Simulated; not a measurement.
**Elastic-constant calculation, with input and output: Hf3N2 (part 2 of 2)**

Continued. System: Hf3N2 (5 atoms in the cell). Method: DFT PBEsol, scalar-relativistic, plane waves, PAW, no spin polarisation; cutoff 420 eV, 12×12×12 k-mesh, Fermi–Dirac smearing of 0.15 eV. The structure derives from a Materials Project entry. It belongs to a series of runs on one base structure; here: elastic constants, atoms clamped.

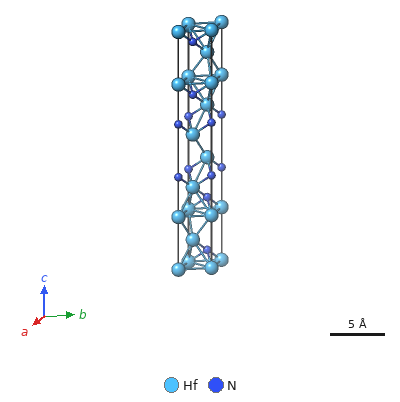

*The structure (ball-and-stick view of the cell 3 times as large as that of the calculation, set on its symmetry axes, seen slightly off an axis). An atom can appear more than once, as a periodic image.*

What the program printed, continued
```
SCF iter   1: F=—  HF=-47558.946177 eV  |F-HF|=—  |Δ(HF+E_count)|=         —  Δρ=1.50e-5  dr2=5.44e-7  ethr=4.73e-10  ⟨swp⟩=3.3  Hψ=47005  notcnv=0  defer=124
preconditioner: auto → Kerker (q_TF=auto, 2.845 Å⁻¹)  [metal: Δε(μ)=0.004 eV  Ē_g=18.559 eV  σ=0.150 eV  W_gap=0.01  n_scr=30 (ndim 8)  ℏωp=40.6 eV  f_vac=0.000  D(μ)=1.84/eV (n_scr^D=4)]
SCF iter   2: F=—  HF=-47558.946217 eV  |F-HF|=—  |Δ(HF+E_count)|=   3.96e-5  Δρ=7.79e-6  dr2=2.05e-7  ethr=4.73e-10  ⟨swp⟩=1.2  Hψ=10417  notcnv=0  defer=124
SCF iter   3: F=—  HF=-47558.946217 eV  |F-HF|=—  |Δ(HF+E_count)|=   2.18e-8  Δρ=3.08e-6  dr2=3.22e-8  ethr=2.33e-10  ⟨swp⟩=2.5  Hψ=14741  notcnv=0  defer=124
SCF iter   4: F=—  HF=-47558.946217 eV  |F-HF|=—  |Δ(HF+E_count)|=   7.99e-9  Δρ=1.56e-6  dr2=2.55e-9  ethr=3.66e-11  ⟨swp⟩=2.3  Hψ=17919  notcnv=0  defer=124
SCF iter   5: F=—  HF=-47558.946217 eV  |F-HF|=—  |Δ(HF+E_count)|=  9.02e-10  Δρ=8.69e-7  dr2=5.83e-10  ethr=2.90e-12  ⟨swp⟩=2.0  Hψ=16091  notcnv=0  defer=124
SCF iter   6: F=—  HF=-47558.946217 eV  |F-HF|=—  |Δ(HF+E_count)|=  1.46e-10  Δρ=2.10e-7  dr2=3.43e-11  ethr=6.63e-13 (applied; sched 1.00e-12)  ⟨swp⟩=2.0  Hψ=18745  notcnv=0  defer=199
SCF iter   7: F=—  HF=-47558.946217 eV  |F-HF|=—  |Δ(HF+E_count)|=  7.28e-12  Δρ=7.00e-8  dr2=4.12e-12  ethr=3.90e-14 (applied; sched 1.00e-12)  ⟨swp⟩=2.2  Hψ=16249  notcnv=0  defer=212
SCF iter   8: F=—  HF=-47558.946217 eV  |F-HF|=—  |Δ(HF+E_count)|=  7.28e-12  Δρ=7.19e-8  dr2=2.99e-12  ethr=4.68e-15 (applied; sched 1.00e-12)  ⟨swp⟩=3.0  Hψ=20252  notcnv=0  defer=212
SCF iter   9: F=—  HF=-47558.946217 eV  |F-HF|=—  |Δ(HF+E_count)|=  1.46e-11  Δρ=1.91e-8  dr2=3.84e-13  ethr=3.39e-15 (applied; sched 1.00e-12)  ⟨swp⟩=2.4  Hψ=18443  notcnv=0  defer=212
SCF iter  10: F=-47558.946217 eV  HF=-47558.946217 eV  |F-HF|=2.91e-11  |Δ(HF+E_count)|=    0.00e0  Δρ=7.58e-9  dr2=2.92e-14  ethr=1.00e-12  ⟨swp⟩=5.2  Hψ=42939  notcnv=0
SCF 5 converged in 10 iterations: F = -47558.946217 eV  dr2 = 2.92e-14
Basis set: ecut = 420 eV, 1325 PW (Γ), exchange–correlation on 108×108×108 points (8 copies of the dense FFT grid, shifted against one another)
iter 1 solved again at ethr=1.47e-7 eV; its pass at ethr=3.10e-3 eV (dr2=1.30e-4 eV) is discarded
SCF iter   1: F=—  HF=-47558.947619 eV  |F-HF|=—  |Δ(HF+E_count)|=         —  Δρ=6.22e-4  dr2=1.67e-4  ethr=1.47e-7  ⟨swp⟩=2.6  Hψ=106255  notcnv=0  defer=395
preconditioner: auto → Kerker (q_TF=auto, 2.848 Å⁻¹)  [metal: Δε(μ)=0.003 eV  Ē_g=18.575 eV  σ=0.150 eV  W_gap=0.00  n_scr=30 (ndim 8)  ℏωp=40.8 eV  f_vac=0.000  D(μ)=1.83/eV (n_scr^D=4)]
SCF iter   2: F=—  HF=-47558.947578 eV  |F-HF|=—  |Δ(HF+E_count)|=   4.10e-5  Δρ=3.70e-4  dr2=6.81e-5  ethr=1.47e-7  ⟨swp⟩=1.0  Hψ=26082  notcnv=0  defer=395
SCF iter   3: F=—  HF=-47558.947589 eV  |F-HF|=—  |Δ(HF+E_count)|=   1.14e-5  Δρ=5.31e-5  dr2=9.92e-7  ethr=7.74e-8  ⟨swp⟩=2.0  Hψ=41739  notcnv=0  defer=395
SCF iter   4: F=—  HF=-47558.947568 eV  |F-HF|=—  |Δ(HF+E_count)|=   2.16e-5  Δρ=7.05e-6  dr2=2.62e-8  ethr=1.13e-9  ⟨swp⟩=2.0  Hψ=44204  notcnv=0  defer=395
SCF iter   5: F=—  HF=-47558.947568 eV  |F-HF|=—  |Δ(HF+E_count)|=   4.45e-9  Δρ=3.88e-6  dr2=8.66e-9  ethr=2.97e-11  ⟨swp⟩=3.0  Hψ=51075  notcnv=0  defer=395
SCF iter   6: F=—  HF=-47558.947568 eV  |F-HF|=—  |Δ(HF+E_count)|=   1.41e-8  Δρ=1.70e-6  dr2=1.57e-9  ethr=9.84e-12  ⟨swp⟩=3.0  Hψ=48319  notcnv=0  defer=395
SCF iter   7: F=—  HF=-47558.947568 eV  |F-HF|=—  |Δ(HF+E_count)|=  6.69e-10  Δρ=6.97e-7  dr2=2.93e-10  ethr=1.78e-12  ⟨swp⟩=2.0  Hψ=46678  notcnv=0  defer=395
SCF iter   8: F=—  HF=-47558.947568 eV  |F-HF|=—  |Δ(HF+E_count)|=  8.73e-11  Δρ=1.39e-7  dr2=1.11e-11  ethr=3.33e-13 (applied; sched 1.00e-12)  ⟨swp⟩=2.0  Hψ=40871  notcnv=0  defer=572
SCF iter   9: F=—  HF=-47558.947568 eV  |F-HF|=—  |Δ(HF+E_count)|=  7.28e-12  Δρ=5.86e-8  dr2=2.19e-12  ethr=1.26e-14 (applied; sched 1.00e-12)  ⟨swp⟩=2.2  Hψ=47469  notcnv=0  defer=573
SCF iter  10: F=—  HF=-47558.947568 eV  |F-HF|=—  |Δ(HF+E_count)|=    0.00e0  Δρ=2.31e-8  dr2=2.58e-13  ethr=2.49e-15 (applied; sched 1.00e-12)  ⟨swp⟩=2.3  Hψ=47042  notcnv=0  defer=574
SCF iter  11: F=-47558.947568 eV  HF=-47558.947568 eV  |F-HF|=0.00e0  |Δ(HF+E_count)|=  7.28e-12  Δρ=5.33e-9  dr2=1.49e-14  ethr=1.00e-12  ⟨swp⟩=5.1  Hψ=103751  notcnv=0
SCF 6 converged in 11 iterations: F = -47558.947568 eV  dr2 = 1.49e-14
iter 1 solved again at ethr=1.50e-10 eV; its pass at ethr=3.10e-3 eV (dr2=1.32e-7 eV) is discarded
SCF iter   1: F=—  HF=-47558.947523 eV  |F-HF|=—  |Δ(HF+E_count)|=         —  Δρ=1.02e-5  dr2=1.52e-7  ethr=1.50e-10  ⟨swp⟩=3.8  Hψ=125440  notcnv=0  defer=328
preconditioner: auto → Kerker (q_TF=auto, 2.848 Å⁻¹)  [metal: Δε(μ)=0.010 eV  Ē_g=18.575 eV  σ=0.150 eV  W_gap=0.02  n_scr=30 (ndim 8)  ℏωp=40.8 eV  f_vac=0.000  D(μ)=1.83/eV (n_scr^D=4)]
SCF iter   2: F=—  HF=-47558.947563 eV  |F-HF|=—  |Δ(HF+E_count)|=   3.99e-5  Δρ=6.15e-6  dr2=6.18e-8  ethr=1.50e-10  ⟨swp⟩=1.0  Hψ=26082  notcnv=0  defer=328
SCF iter   3: F=—  HF=-47558.947563 eV  |F-HF|=—  |Δ(HF+E_count)|=   7.65e-9  Δρ=1.47e-6  dr2=4.15e-9  ethr=7.02e-11  ⟨swp⟩=2.0  Hψ=40399  notcnv=0  defer=328
SCF iter   4: F=—  HF=-47558.947563 eV  |F-HF|=—  |Δ(HF+E_count)|=   2.36e-9  Δρ=8.59e-7  dr2=6.35e-10  ethr=4.72e-12  ⟨swp⟩=2.0  Hψ=43793  notcnv=0  defer=328
SCF iter   5: F=—  HF=-47558.947563 eV  |F-HF|=—  |Δ(HF+E_count)|=  1.31e-10  Δρ=3.09e-7  dr2=7.21e-11  ethr=7.21e-13 (applied; sched 1.00e-12)  ⟨swp⟩=2.0  Hψ=47219  notcnv=0  defer=490
SCF iter   6: F=—  HF=-47558.947563 eV  |F-HF|=—  |Δ(HF+E_count)|=  1.46e-11  Δρ=7.01e-8  dr2=6.55e-12  ethr=8.20e-14 (applied; sched 1.00e-12)  ⟨swp⟩=2.0  Hψ=46693  notcnv=0  defer=573
SCF iter   7: F=—  HF=-47558.947563 eV  |F-HF|=—  |Δ(HF+E_count)|=    0.00e0  Δρ=3.61e-8  dr2=1.14e-12  ethr=7.44e-15 (applied; sched 1.00e-12)  ⟨swp⟩=2.0  Hψ=47133  notcnv=0  defer=575
SCF iter   8: F=—  HF=-47558.947563 eV  |F-HF|=—  |Δ(HF+E_count)|=  7.28e-12  Δρ=1.67e-8  dr2=2.08e-13  ethr=1.29e-15 (applied; sched 1.00e-12)  ⟨swp⟩=2.0  Hψ=41866  notcnv=0  defer=575
SCF iter   9: F=-47558.947563 eV  HF=-47558.947563 eV  |F-HF|=0.00e0  |Δ(HF+E_count)|=  7.28e-12  Δρ=4.17e-9  dr2=1.78e-14  ethr=1.00e-12  ⟨swp⟩=5.1  Hψ=98876  notcnv=0
SCF 7 converged in 9 iterations: F = -47558.947563 eV  dr2 = 1.78e-14
SCF converged after 15 iterations
Free energy (F): -47558.948368 eV
Harris-Foulkes:  -47558.948368 eV  (|F-HF|=7.28e-12)
Internal energy: -47558.807144 eV  (E = F + TS)
E sigma→0 (E₀):  -47558.877756 eV
Entropy (-TS):   -0.141224 eV (-28.245 meV/atom)
Fermi energy:    22.062350 eV
--- Per-component energies (eV) ---
  E_band       = 387.630452
  E_kinetic    = 1537.123663
  E_local      = -14615.446213  (includes V_loc(G=0)·N_el)
  E_nonlocal   = -3623.751195
  E_hartree    = 6912.109623
  E_xc         = -1015.464779
  E_vxc        = -954.546888  (∫ρ·V_xc dr)
  E_paw        = -20666.963010  (= ΣΔE_a)
  E_vpaw       = 4220.031651  (= ΣTr[D̂ρ^β])
  E_aug_tail   = 0.000183  (compensation charges beyond the density's cutoff)
  E_ewald      = -16090.224887
  E_core_change = 3.809472  (= ΣΔE_core)
  E_smearing   = -0.141224  (= −TS)
  E_closure    = -0.000000  (closes the sum)
  Σ components = -47558.948368   (vs F -47558.948368, Δ=0.00e0)
--- Forces (eV/Å), atoms counted from 1 ---
  atom   1  Hf     0.00000000    -0.00000000    -0.00070513
  atom   2  Hf    -0.00000000    -0.00000000     0.00070513
  atom   3  Hf    -0.00000000     0.00000000    -0.00000000
  atom   4  N     -0.00000000     0.00000000     0.00024005
  atom   5  N      0.00000000    -0.00000000    -0.00024005
  max |Σ_I F_I| component: 9.25e-18 eV/Å
--- Stress (GPa, compression-positive) ---
       -0.004679       0.000000       0.000000
        0.000000      -0.004679      -0.000000
        0.000000       0.000000      -0.001298
  P = ⅓ Tr σ = -0.0036 GPa (-0.036 kbar)
--- Band table (eV; the first three rows and the last of 189) ---
  k-point 0: bands = ["-40.3578", "-39.5869", "-39.5523", "-9.3933", "-8.8498", "-8.8498", "-8.6374", "-8.0863", "-8.0283", "-8.0283", "-7.9642", "-7.9642", "5.4787", "6.9239", "9.7101", "9.7101", "9.7135", "9.7594", "9.7670", "9.7670", "9.7939", "10.4637", "10.4751", "10.4751", "10.4827", "10.4828", "10.4828", "10.4948", "10.5055", "10.5211", "10.5211", "10.5316", "10.5316", "10.5595", "10.5613", "14.1139", "16.6825", "16.6825", "16.8709", "18.4183", "18.4183", "19.0305", "22.4869", "22.5481", "22.7736", "22.7736", "23.9326", "23.9326", "24.1788", "24.1788", "24.8409", "25.7675", "26.3512", "26.3512", "26.6689", "28.0485"]
  k-point 1: bands = ["-40.3550", "-39.5838", "-39.5502", "-9.3804", "-8.9138", "-8.8611", "-8.6097", "-8.1128", "-8.0487", "-8.0401", "-8.0101", "-7.9719", "5.5873", "6.9040", "9.7119", "9.7131", "9.7168", "9.7606", "9.7641", "9.7664", "9.7888", "10.4678", "10.4735", "10.4773", "10.4819", "10.4851", "10.4852", "10.4979", "10.5090", "10.5195", "10.5200", "10.5302", "10.5309", "10.5553", "10.5570", "14.3019", "16.3456", "16.7387", "17.2421", "17.7737", "18.3293", "19.4125", "21.6964", "22.5994", "22.9265", "23.0143", "23.8076", "23.8326", "24.6697", "24.7269", "25.0550", "25.6534", "26.3725", "26.3810", "26.6522", "27.6619"]
  k-point 2: bands = ["-40.3473", "-39.5752", "-39.5447", "-9.3450", "-9.0660", "-8.8918", "-8.5559", "-8.2102", "-8.1419", "-8.0717", "-8.0673", "-7.9933", "5.8773", "6.8469", "9.7185", "9.7214", "9.7262", "9.7541", "9.7642", "9.7660", "9.7759", "10.4703", "10.4785", "10.4829", "10.4831", "10.4916", "10.4917", "10.5022", "10.5130", "10.5175", "10.5212", "10.5275", "10.5277", "10.5442", "10.5473", "14.8077", "16.0762", "16.7926", "16.8660", "17.5845", "18.1206", "19.7442", "20.8612", "22.0777", "23.3693", "23.5000", "24.0796", "24.0811", "24.4172", "25.5566", "25.6112", "26.1074", "26.4584", "26.4840", "26.8205", "27.1135"]
  k-point 188: bands = ["-40.3578", "-39.5876", "-39.5516", "-9.4361", "-8.8498", "-8.8498", "-8.4650", "-8.2188", "-8.0269", "-8.0269", "-7.9656", "-7.9656", "5.5575", "6.8269", "9.7101", "9.7101", "9.7114", "9.7525", "9.7670", "9.7670", "9.7939", "10.4580", "10.4704", "10.4781", "10.4781", "10.4803", "10.4803", "10.4815", "10.5232", "10.5232", "10.5287", "10.5287", "10.5365", "10.5595", "10.5613", "14.4051", "16.1573", "16.7261", "16.7261", "18.3214", "18.3214", "20.3337", "21.1680", "22.4659", "22.4659", "23.4729", "23.6620", "24.8487", "24.8487", "25.0042", "25.0042", "25.8563", "25.8563", "25.8844", "25.9046", "25.9046"]
--- Elastic constants: 3 strain directions × 2 members + reference (group order 12) ---
  dense FFT box of the reference and of every strained cell: 54×54×54
  strains applied: 11, 33, 23; error gains: componentwise 1.00 (the most a stress slope's error grows in a printed constant), spectral 1.41 (1 for all six strains in a standard setting)
  C = ∂σ_k/∂η_j (tension-positive GPa; Voigt order 11 22 33 23 13 12):
       438.466    111.352    140.199    -32.737      0.000      0.000
       111.352    438.466    140.199     32.737      0.000      0.000
       140.210    140.210    407.647      0.000      0.000      0.000
       -32.756     32.756     -0.000    150.255      0.000      0.000
         0.000     -0.000     -0.000     -0.000    150.255    -32.756
         0.000     -0.000     -0.000     -0.000    -32.737    163.557
  reference stress σ⁰ (GPa):      0.005      0.005      0.001      0.000     -0.000     -0.000
  C* (energy form; C + prestress term) asymmetry max|C*_kj − C*_jk| = 1.953e-2 GPa — a small one proves nothing (zero by symmetry where the batch's group is 432, −43m or m−3m); a large one is finite-difference/SCF noise where every solve meets its electron count
  moduli (Voigt/Reuss/Hill, GPa): K = 229.79/229.79/229.79   G = 152.33/146.35/149.34   E = 368.25   ν = 0.233
  mechanically stable: yes (min eigenvalue of sym C = 123.49 GPa)
  strain η (Voigt 11):  stress-route row diagonal C_11 = 438.47 GPa, energy-path curvature d²(F+E_count+ΔE)/dδ²/Ω₀ = 438.50 GPa
         δ    σ_11 (GPa)             F (eV)   n_scf  n_hpsi   n_pw
    -5.000e-3      -2.2234      -47558.9460325      13  702409   1343
     5.000e-3       2.1613      -47558.9460706      10  633939   1364
  strain η (Voigt 33):  stress-route row diagonal C_33 = 407.65 GPa, energy-path curvature d²(F+E_count+ΔE)/dδ²/Ω₀ = 407.75 GPa
         δ    σ_33 (GPa)             F (eV)   n_scf  n_hpsi   n_pw
    -5.000e-3      -2.0592      -47558.9461943      13  274930   1358
     5.000e-3       2.0172      -47558.9462166      10  227285   1364
  strain η (Voigt 23):  stress-route row diagonal C_44 = 150.25 GPa, energy-path curvature d²(F+E_count+ΔE)/dδ²/Ω₀ = 150.29 GPa
         δ    σ_23 (GPa)             F (eV)   n_scf  n_hpsi   n_pw
    -5.000e-3      -0.7545      -47558.9475679      11  614793   1360
     5.000e-3       0.7481      -47558.9475631       9  528769   1360
```

The run was set up as follows.

Input
```yaml
crystal:
  lattice:
    - [1.5966126554, 0.9218047464, 7.7100350222]
    - [-1.5966126554, 0.9218047464, 7.7100350222]
    - [0.0, -1.8436094928, 7.7100350222]
  atoms:
    - { symbol: Hf, position: [0.7787494638, 0.7787494638, 0.7787494638] }
    - { symbol: Hf, position: [0.2212505362, 0.2212505362, 0.2212505362] }
    - { symbol: Hf, position: [0.0, 0.0, 0.0] }
    - { symbol: "N", position: [0.611052949, 0.611052949, 0.611052949] }
    - { symbol: "N", position: [0.388947051, 0.388947051, 0.388947051] }
basis:
  ecutwfc: 420
kpoints:
  mp_grid: { grid: [12, 12, 12] }
hamiltonian:
  xc: pbesol
scf:
  occupations: { method: fermi_dirac, width: 0.15 }
output:
  forces: true
  stress: true
  eigenvalues: true
elastic:
  mode: clamped_ion
  amplitude: 0.005
  stencil: two_point
```

Launch command:
```bash
dft run input.yaml --threads 2 --pin off --max-ram 6144MiB --backend cpu --events-out ev --progress --plain --runs-dir out
```

Results in brief

```csv
quantity,value
outcome,converged
space group (tolerance 0.01 Å),R-3m (166)
electrons treated,88
free energy,−47558.9484 eV
Fermi energy,22.062 eV
gap on the k-point mesh,none (metallic)
pressure,0.00 GPa
bulk modulus (Hill),229.8 GPa
shear modulus (Hill),149.3 GPa
largest force (length of the vector),0.001 eV/Å
elastic stability,stable
hardware,"2 threads of Oxide Virtual Turin-like (Zen 5), 32 GiB of memory available, shared host"
wall time,3.5 min (CPU time 6.8 min)
peak memory,1.7 GiB
```

Remarks

Results are sensitive to the k-point mesh. Spin–orbit coupling is left out, which matters for Hf.
